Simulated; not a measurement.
# Run report: FeB₁₅N₁₆, geometry relaxation (part 3 of 3)

Continued. System: FeB₁₅N₁₆ (defect cell, 32 atoms in the cell). Method: DFT PBE+D3(BJ), scalar-relativistic, plane waves, PAW, spin-polarised; cutoff 420 eV, 2×2×2 k-mesh, Gaussian smearing of 0.01 eV, collinear spins. The structure derives from a Materials Project entry. It belongs to a series of runs on one base structure; here: Fe on a B site (a), charge +0, atoms relaxed at the host's cell.

Output, continued
```
  k-point 3 ↓: bands = ["-79.3444", "-45.6107", "-45.4092", "-45.4092", "-12.2435", "-11.8570", "-11.4426", "-11.2258", "-10.4731", "-10.4460", "-10.2689", "-10.2550", "-9.8388", "-9.6325", "-9.4730", "-9.2796", "-8.9480", "-8.8722", "-8.5603", "-8.4814", "-3.2172", "-3.1318", "-2.9764", "-2.8773", "-2.7102", "-2.5430", "-2.2633", "-1.8449", "-1.3355", "-1.2686", "-1.1761", "-1.1032", "-0.7734", "-0.5152", "-0.1437", "0.3770", "0.5541", "0.5680", "0.6980", "0.9019", "0.9408", "1.1065", "1.1586", "1.1932", "1.3080", "1.4384", "1.4776", "1.6942", "1.8525", "2.0122", "2.1142", "2.3431", "2.4264", "2.6049", "2.7936", "3.1061", "3.2412", "3.3639", "3.3729", "3.4763", "3.6543", "3.6800", "3.8426", "4.0670", "4.8469", "4.8817", "5.0663", "5.0943", "7.0417", "7.0574", "7.8363", "8.7964", "8.8599", "10.2540", "10.3096", "10.3241", "10.4511", "10.9848", "11.1515", "11.3731", "11.8103", "12.2368", "12.6918", "12.8631", "12.8912", "13.6085", "13.8181", "13.9046", "14.3597", "14.7530", "15.1147", "15.2852", "15.7300", "15.7564", "16.0989", "16.3466", "16.4864", "16.5342", "16.6274", "16.8050", "16.9706", "17.1625", "17.3317", "17.4802", "17.5452"]
--- Relaxed structure (28 steps of the walk, 20 accepted, 0 SCFs on fresh bases) ---
  F+E_penalty+E_count = -13002.13477609 eV   max|allowed force component| = 1.110e-2 eV/Å
  atoms:
    - { symbol: Fe, position: [0.13176904754107177, 0.6320137885052991, 0.8809386570527367] }
    - { symbol: B, position: [0.49721105280033445, 0.49419191847476707, 0.9965709442935395] }
    - { symbol: B, position: [0.763484254129555, 0.2637219167392899, 1.014808669939224] }
    - { symbol: B, position: [0.9939782860777595, 0.747683574481935, 0.2463862265658719] }
    - { symbol: B, position: [0.9939644731415637, 0.9974617342783202, 0.9965830641791759] }
    - { symbol: B, position: [0.24741576436407214, 0.49418553482228356, 0.24635740623154112] }
    - { symbol: B, position: [0.5163443226864097, 0.2658514159919254, 0.26549234245579095] }
    - { symbol: B, position: [0.7634895631780068, 0.7659028246838027, 0.5126395468762784] }
    - { symbol: B, position: [0.7656447901759644, 1.0166053345751527, 0.2655172240151509] }
    - { symbol: B, position: [1.0025479352508713, 0.5027763929016971, 0.4978553339760612] }
    - { symbol: B, position: [0.26562709954353614, 0.26368026271968137, 0.5125929896730008] }
    - { symbol: B, position: [0.49720626585350863, 0.7476615274640377, 0.7431060270609469] }
    - { symbol: B, position: [0.5163398566503911, 1.0165758494286465, 0.5147568809285583] }
    - { symbol: B, position: [0.7487251709828964, 0.5027961293246295, 0.7517064189526205] }
    - { symbol: B, position: [1.002535953135535, 0.24893130348926124, 0.7516749703970784] }
    - { symbol: B, position: [0.24740663544921104, 0.9974296276510461, 0.7430869014204766] }
    - { symbol: N, position: [0.6029591229066731, 0.10319308044044304, 0.35210518759505066] }
    - { symbol: N, position: [0.846650818272016, 0.8483596309870692, 0.3478995811801148] }
    - { symbol: N, position: [0.07789767083569574, 0.5781353177276108, 0.32674469652644633] }
    - { symbol: N, position: [0.348069107022342, 0.09892824898430042, 0.5957401670090852] }
    - { symbol: N, position: [0.348077301569925, 0.346838112464906, 0.3478502647937194] }
    - { symbol: N, position: [0.5987116903419917, 0.848326062362066, 0.5957625853419697] }
    - { symbol: N, position: [0.8408019288493277, 0.5908273920832638, 0.5899464758044911] }
    - { symbol: N, position: [0.0778831844347378, 0.07781925219403307, 0.8270310923120832] }
    - { symbol: N, position: [0.0905400345115136, 0.34097444087618745, 0.5898869437822626] }
    - { symbol: N, position: [0.3146608871288162, 0.8148990835676754, 0.7953842450232822] }
    - { symbol: N, position: [0.5776000784763973, 0.5781392252817303, 0.8270492746987379] }
    - { symbol: N, position: [0.8466452924010414, 0.09898269721956038, 0.09726502223070821] }
    - { symbol: N, position: [0.8407920508671229, 0.34102416173083255, 0.8397274975232446] }
    - { symbol: N, position: [0.04623636301234768, 0.8149226719190636, 0.06383813447742256] }
    - { symbol: N, position: [0.3146727505523797, 0.5464821310092836, 0.06382645568477924] }
    - { symbol: N, position: [0.5987183840569853, 0.34685729272019933, 0.09724103529855077] }
--- Löwdin populations: 32 sites ---
  site symbol       q [e]    m [muB]
     0     Fe     15.1134     0.9143
     1      B      2.6440     0.0062
     2      B      2.6116     0.0013
     3      B      2.6440     0.0062
     4      B      2.6440     0.0062
     5      B      2.6440     0.0062
     6      B      2.6044     0.0012
     7      B      2.6116     0.0013
     8      B      2.6044     0.0012
     9      B      2.6654    -0.0021
    10      B      2.6116     0.0013
    11      B      2.6440     0.0062
    12      B      2.6044     0.0012
    13      B      2.6654    -0.0021
    14      B      2.6654    -0.0021
    15      B      2.6440     0.0062
    16      N      5.3322     0.0015
    17      N      5.3319     0.0001
    18      N      5.3402     0.0066
    19      N      5.3319     0.0001
    20      N      5.3319     0.0001
    21      N      5.3319     0.0001
    22      N      5.3452     0.0021
    23      N      5.3402     0.0066
    24      N      5.3451     0.0021
    25      N      5.3538     0.0057
    26      N      5.3402     0.0067
    27      N      5.3319     0.0001
    28      N      5.3452     0.0021
    29      N      5.3538     0.0057
    30      N      5.3538     0.0057
    31      N      5.3319     0.0001
  spilling = 0.006645 (of n_electrons = 141.000000)
```

File populations.tsv
```
# site	symbol	l	j	q_up	q_dn
# orbitals = lowdin
# n_electrons = 141.000000
# spilling = 0.006645
0	Fe	0_3S	-	0.988327	0.988541
0	Fe	0_4S	-	0.189249	0.181748
0	Fe	1_3P	-	2.992028	2.992198
0	Fe	2_3D	-	3.844251	2.937027
1	B	0_2S	-	0.313860	0.313475
1	B	1_2P	-	1.011257	1.005453
2	B	0_2S	-	0.311373	0.311388
2	B	1_2P	-	0.995063	0.993786
3	B	0_2S	-	0.313852	0.313467
3	B	1_2P	-	1.011262	1.005462
4	B	0_2S	-	0.313856	0.313471
4	B	1_2P	-	1.011258	1.005458
5	B	0_2S	-	0.313853	0.313468
5	B	1_2P	-	1.011262	1.005457
6	B	0_2S	-	0.312081	0.312057
6	B	1_2P	-	0.990731	0.989549
7	B	0_2S	-	0.311374	0.311388
7	B	1_2P	-	0.995061	0.993785
8	B	0_2S	-	0.312081	0.312057
8	B	1_2P	-	0.990728	0.989547
9	B	0_2S	-	0.315938	0.316058
9	B	1_2P	-	1.015693	1.017668
10	B	0_2S	-	0.311367	0.311382
10	B	1_2P	-	0.995070	0.993797
11	B	0_2S	-	0.313859	0.313474
11	B	1_2P	-	1.011256	1.005453
12	B	0_2S	-	0.312077	0.312054
12	B	1_2P	-	0.990738	0.989557
13	B	0_2S	-	0.315942	0.316062
13	B	1_2P	-	1.015699	1.017675
14	B	0_2S	-	0.315938	0.316057
14	B	1_2P	-	1.015698	1.017673
15	B	0_2S	-	0.313857	0.313471
15	B	1_2P	-	1.011256	1.005453
16	N	0_2S	-	0.575338	0.575220
16	N	1_2P	-	2.091532	2.090118
17	N	0_2S	-	0.575812	0.576018
17	N	1_2P	-	2.090196	2.089903
18	N	0_2S	-	0.577364	0.577031
18	N	1_2P	-	2.096053	2.089738
19	N	0_2S	-	0.575810	0.576016
19	N	1_2P	-	2.090197	2.089903
20	N	0_2S	-	0.575809	0.576015
20	N	1_2P	-	2.090198	2.089904
21	N	0_2S	-	0.575814	0.576020
21	N	1_2P	-	2.090195	2.089901
22	N	0_2S	-	0.582794	0.582061
22	N	1_2P	-	2.090837	2.089473
23	N	0_2S	-	0.577368	0.577034
23	N	1_2P	-	2.096048	2.089736
24	N	0_2S	-	0.582784	0.582052
24	N	1_2P	-	2.090825	2.089465
25	N	0_2S	-	0.614454	0.616890
25	N	1_2P	-	2.065318	2.057171
26	N	0_2S	-	0.577371	0.577038
26	N	1_2P	-	2.096051	2.089729
27	N	0_2S	-	0.575813	0.576018
27	N	1_2P	-	2.090196	2.089902
28	N	0_2S	-	0.582796	0.582063
28	N	1_2P	-	2.090838	2.089470
29	N	0_2S	-	0.614450	0.616887
29	N	1_2P	-	2.065298	2.057177
30	N	0_2S	-	0.614459	0.616895
30	N	1_2P	-	2.065320	2.057157
31	N	0_2S	-	0.575813	0.576019
31	N	1_2P	-	2.090197	2.089902
```

Trajectory as extended XYZ (Å, eV, eV/Å), 3 of the 28 frames kept, from step=1 to step=28
```
32
Lattice="-5.0122 2.8938 3.2949 0.0000 -5.7876 3.2949 5.0122 2.8938 3.2949" Properties=species:S:1:pos:R:3:forces:R:3 step=1 energy=-12993.68474
Fe    3.6808   -0.7258    6.5257    9.4490  -8.6619  -3.8593
B     2.5061    1.4469    6.5868   -3.2110   4.3130   0.1655
B     1.2531    3.6173    6.5868   -0.1984   0.1472  -0.0365
B    -3.7592   -0.7235    6.5868    3.4334  -0.2445   0.2081
B     0.0000    0.0000    9.8817    2.2113  -3.3887   0.1721
B     0.0000   -1.4469    3.2919    2.0042   2.5654  -0.0136
B    -1.2531    0.7235    3.2919    0.0393   0.4079  -0.0018
B    -1.2531   -0.7235    6.5868   -0.1699   0.0506  -0.0255
B    -2.5061   -2.8938    6.5868    0.0319  -0.0366   0.0174
B    -2.5061    1.4469    6.5868    0.1519   0.1312   0.0167
B     1.2531    0.7235    3.2919    0.1958   0.0287  -0.0897
B     1.2531   -0.7235    6.5868   -6.2207   0.3469   0.2220
B     0.0000   -2.8938    6.5868   -0.1603  -0.2421   0.0036
B     0.0000    1.4469    6.5868   -0.2718   0.1284   0.0695
B    -1.2531    3.6173    6.5868   -0.0147  -0.0931   0.0100
B     2.5061   -2.8938    6.5868   -2.2234  -5.4642   0.0427
N    -1.2531    2.1704    3.2890    0.0988  -0.1129   0.3249
N    -2.5061   -1.4469    6.5839    0.1821  -0.1384  -0.0435
N     1.2531   -2.1704    3.2890   -0.2440   0.1705   0.0376
N     1.2531    2.1704    3.2890   -0.2162  -0.0097   0.0373
N     0.0000    0.0000    3.2890   -0.5439  -0.4315   0.0596
N     0.0000   -1.4469    6.5839    0.2077  -0.0059  -0.0417
N    -1.2531    0.7235    6.5839    0.0352  -0.0914  -0.1465
N     3.7592    2.1704    3.2890   -0.0646  -0.2697   0.0555
N     2.5061    0.0000    3.2890   -0.1342   0.0138  -0.1301
N     2.4715   -1.4763    6.5992  -15.2231  -8.7218   1.1840
N     1.2531    0.7235    6.5839   -0.3532   0.1798   0.0191
N    -3.7592    2.1704    3.2890    0.2890  -0.1559  -0.0278
N     0.0000    2.8938    6.5839    0.1226  -0.0240  -0.1249
N     0.0199   -4.3566    3.3200    8.6183  -4.5541   0.5790
N    -1.2964   -2.2453    3.2950    1.7340  24.5910   1.3192
N    -2.5061    0.0000    3.2890    0.4439  -0.4282  -0.0030
32
Lattice="-5.0122 2.8938 3.2949 0.0000 -5.7876 3.2949 5.0122 2.8938 3.2949" Properties=species:S:1:pos:R:3:forces:R:3 step=15 energy=-13001.93771 accepted=F
Fe    3.7463   -0.7168    5.3368    0.1742  -0.1159  -0.9605
B     2.5105    1.4556    6.5212   -0.0865   0.3795   0.0234
B     1.2597    3.6193    6.7533    0.3338   0.1596   0.0864
B    -3.7563   -0.7413    6.5180    0.3494  -0.1300  -0.0661
B     0.0124   -0.0044    9.8004    0.2694  -0.1581   0.0120
B    -0.0123   -1.4357    3.2321    0.1462   0.3219   0.0560
B    -1.2567    0.7206    3.5048   -0.0226   0.0498   0.2275
B    -1.2568   -0.7390    6.7712    0.0193  -0.3784  -0.0431
B    -2.5100   -2.8974    6.8020    0.0651  -0.0319   0.1392
B    -2.5358    1.4275    6.6182   -0.0527  -0.0628  -0.0573
B     1.2391    0.7255    3.4691   -0.3185   0.1671   0.0772
B     1.2429   -0.7411    6.5258   -0.4340  -0.1370  -0.0899
B    -0.0049   -2.8986    6.8104   -0.0499   0.0038   0.0919
B     0.0198    1.4289    6.5942    0.0922  -0.0767   0.1663
B    -1.2573    3.6422    6.5994    0.0110   0.0459   0.1233
B     2.4838   -2.8983    6.5150   -0.2463  -0.2232   0.0681
N    -1.2574    2.1668    3.5903   -0.0274  -0.0175  -0.3057
N    -2.5059   -1.4510    6.7765   -0.0473   0.1025  -0.1022
N     1.2328   -2.1832    3.2226    0.4217   0.2458   0.0883
N     1.2452    2.1631    3.4848    0.1561  -0.0577  -0.1826
N    -0.0027    0.0005    3.4875    0.1255  -0.0528  -0.2043
N    -0.0075   -1.4524    6.7780   -0.0006   0.1494  -0.0670
N    -1.2569    0.7103    6.6662   -0.0092   0.7727   0.2399
N     3.7539    2.1843    3.2156    0.0191  -0.4557  -0.0145
N     2.4954   -0.0009    3.3714    0.5963  -0.2993   0.2202
N     2.3869   -1.5161    6.2322    0.3774   0.1744   0.2121
N     1.2645    0.7100    6.5033   -0.4588   0.2886   0.0881
N    -3.7604    2.1636    3.4729   -0.1159  -0.0660  -0.1655
N     0.0032    2.8936    6.6595   -0.6409  -0.3250   0.1558
N     0.1131   -4.4104    2.9140   -0.3990   0.1547   0.2606
N    -1.2550   -2.0464    2.9593   -0.0863  -0.4406   0.0953
N    -2.5104   -0.0014    3.4772   -0.1611   0.0127  -0.1735
32
Lattice="-5.0122 2.8938 3.2949 0.0000 -5.7876 3.2949 5.0122 2.8938 3.2949" Properties=species:S:1:pos:R:3:forces:R:3 step=28 energy=-13002.13478
Fe    3.7550   -0.7273    5.4192   -0.0002  -0.0003  -0.0111
B     2.5029    1.4625    6.5501    0.0012  -0.0028  -0.0019
B     1.2597    3.6197    6.7282    0.0006   0.0003  -0.0018
B    -3.7471   -0.7379    6.5504   -0.0020   0.0003  -0.0030
B     0.0131   -0.0127    9.8451   -0.0017   0.0018  -0.0023
B    -0.0053   -1.4313    3.2552   -0.0014  -0.0024  -0.0020
B    -1.2573    0.7238    3.4520   -0.0003   0.0004   0.0006
B    -1.2573   -0.7399    6.7283    0.0001  -0.0012  -0.0018
B    -2.5068   -2.8997    6.7472    0.0008  -0.0006   0.0007
B    -2.5296    1.4320    6.6002    0.0059   0.0024   0.0031
B     1.2378    0.7259    3.4329   -0.0005   0.0003  -0.0023
B     1.2325   -0.7380    6.5501    0.0016   0.0010  -0.0025
B    -0.0079   -2.8998    6.7468   -0.0003  -0.0001   0.0006
B     0.0149    1.4320    6.6004   -0.0048   0.0028   0.0025
B    -1.2574    3.6356    6.6001    0.0009  -0.0064   0.0034
B     2.4845   -2.9064    6.5500    0.0016   0.0013  -0.0021
N    -1.2573    2.1665    3.4868   -0.0001  -0.0004  -0.0002
N    -2.4999   -1.4532    6.7312    0.0001   0.0004  -0.0001
N     1.2473   -2.1751    3.2381    0.0022   0.0014   0.0000
N     1.2414    2.1586    3.4357    0.0005   0.0000   0.0004
N    -0.0011    0.0065    3.4358    0.0002   0.0002   0.0003
N    -0.0148   -1.4532    6.7308    0.0002   0.0011   0.0005
N    -1.2573    0.7208    6.6609    0.0001   0.0080   0.0038
N     3.7549    2.1683    3.2380    0.0000  -0.0016  -0.0001
N     2.5028   -0.0044    3.3654    0.0069  -0.0042   0.0057
N     2.4095   -1.5041    6.3425    0.0032   0.0021   0.0023
N     1.2503    0.7187    6.5331   -0.0018   0.0012  -0.0004
N    -3.7561    2.1586    3.4362   -0.0002   0.0000  -0.0003
N    -0.0053    2.8894    6.6608   -0.0065  -0.0041   0.0040
N     0.0882   -4.3979    3.0478   -0.0054   0.0025   0.0020
N    -1.2573   -2.0675    3.0477   -0.0008  -0.0036   0.0019
N    -2.5135    0.0065    3.4360   -0.0004   0.0001   0.0002
```

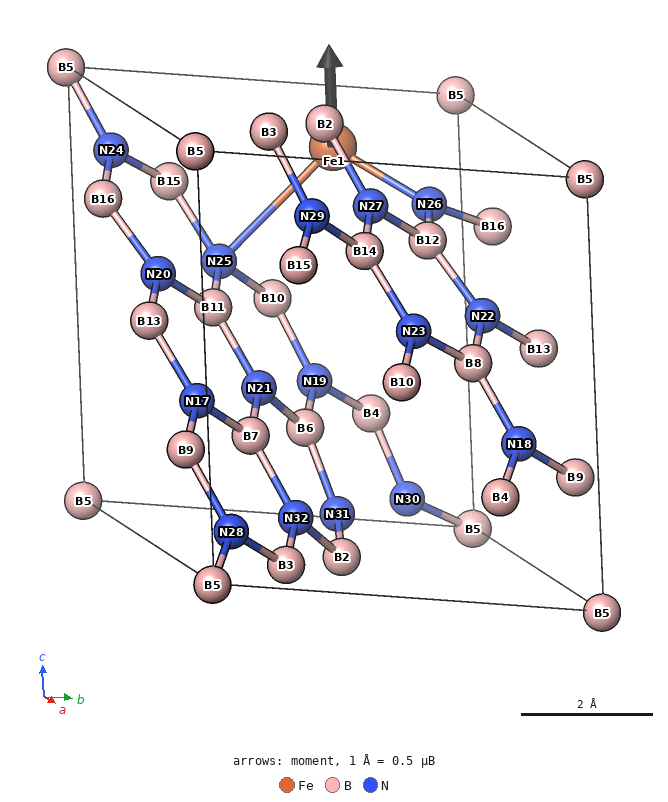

**Figure 1.** Magnetic moments of the sites as black arrows (ball-and-stick view of the cell of the calculation, seen slightly off an axis; atoms are numbered from 1 in the order of the input); small moments hardly show. The run is collinear, so the axis drawn is arbitrary. Site moments: Fe1 (0.79 μB). They are counted near the atoms and needn't add up to the moment of the cell.

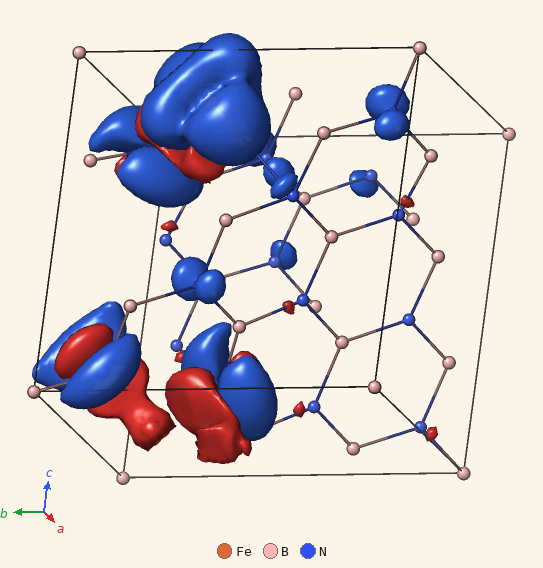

**Figure 2.** Isosurfaces of the spin density at +0.004 (blue) and −0.004 e/Å³ (red), seen at an oblique angle. Sticks mark near contacts. The outline is the calculation cell. The largest spin moments sit on Fe: +0.8 μB in one cell of 32 atoms. The cell of the calculation (32 atoms) carries 1.0 μB net. The fields are those of the smooth PAW valence density.

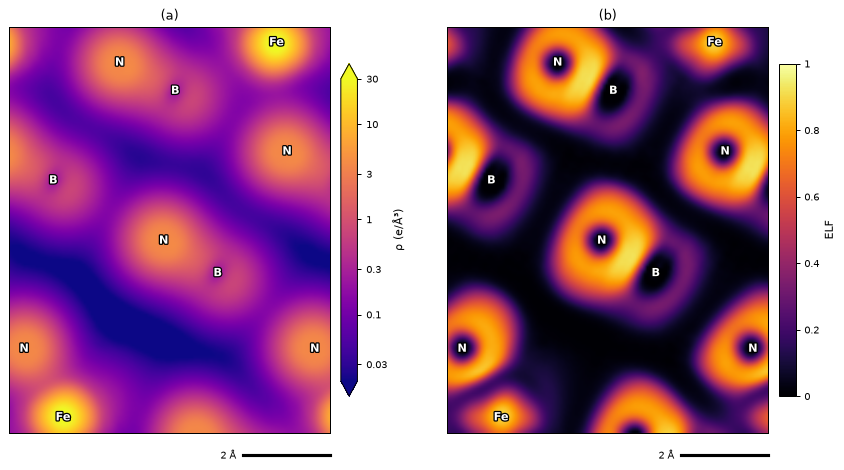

**Figure 3.** (a) valence pseudo-density; (b) ELF on the (11̄0) plane of the calculation cell. Atoms in the plane: Fe, B and N. B–N (1.43 Å): ρ at the midpoint is about 1.9 e/Å³; the ELF peaks at about 0.90 between the atoms (a polar covalent bond). Fe–N (1.81 Å): the density is about 1.1 e/Å³ at the midpoint; the ELF is about 0.35 at the midpoint. Away from the nuclei the density in this plane falls to 0.01 e/Å³ at its lowest. The strong features right at Fe lie inside the PAW spheres (semicore, d or f shells) and say nothing about bonding.

Key numbers

| quantity | value |
| --- | --- |
| outcome | converged |
| electrons treated | 141 |
| free energy | −13002.1348 eV |
| Fermi energy | 7.447 eV |
| gap on the k-point mesh | 0.78 eV |
| net moment of the cell | 1.00 μB |
| integrated absolute moment | 1.20 μB |
| final volume | 286.74 Å³ |
| largest force (length of the vector) at the end | 0.011 eV/Å |
| hardware | 4 threads of Arm Neoverse V1, 24 GiB of memory available, shared host |
| wall time | 8 min (CPU time 31 min) |
| peak memory | 1.1 GiB |

Remarks

Semilocal DFT without U tends to delocalise the d electrons of such compounds and to underestimate the gap.
